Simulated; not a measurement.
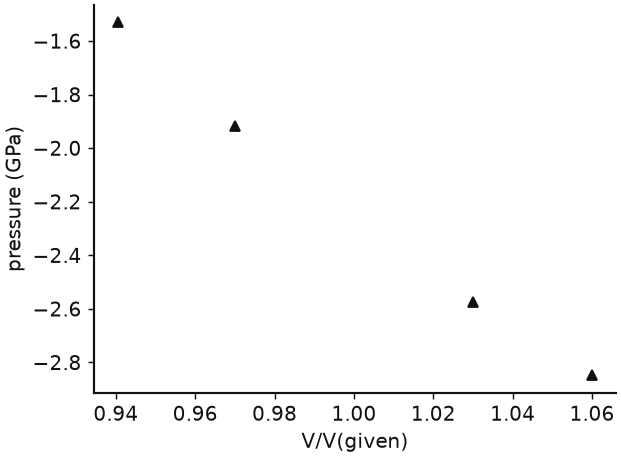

The plot gives the computed pressure against V/V(given) for Yb, space group P6_3/mmc (No. 194).

Cell as given: a = 3.853 Å, b = 3.853 Å, c = 6.377 Å, α = 90.00°, β = 90.00°, γ = 120.00°; 2 atoms.

Computed with an electronic-structure code: periodic Kohn-Sham DFT of a crystal at fixed atoms, scaled to the stated factor times the given cell; pressure positive in compression. Level: r2SCAN.

method all-electron LAPW; relativity scalar; k mesh 12×12×7; occupations Fermi–Dirac; smearing width 0.03 eV; basis error target 1 (meV/atom); nucleus Gaussian.

V(given) is 40.99 Å³/atom.

The point at V/V(given) 1.000 is left out of the plot. What does the calculation give there?

```json
{"V/V(given)": "1.000", "pressure (GPa)": "-2.265"}
```

Limits of the calculation: no spin-orbit coupling on heavy atoms; open f shell, the state may not be the lowest; the volumes run don't bracket the minimum of the energy, so any equilibrium value is extrapolated; shape and atomic fractions are frozen while scaling, which makes layered, chain and framework solids too stiff.

Time and hardware: 5 timed runs behind this (inputs of 2 atoms) took 27 to 62 s of wall time each (median 46 s), on one thread (processor not recorded). The program was a development build.
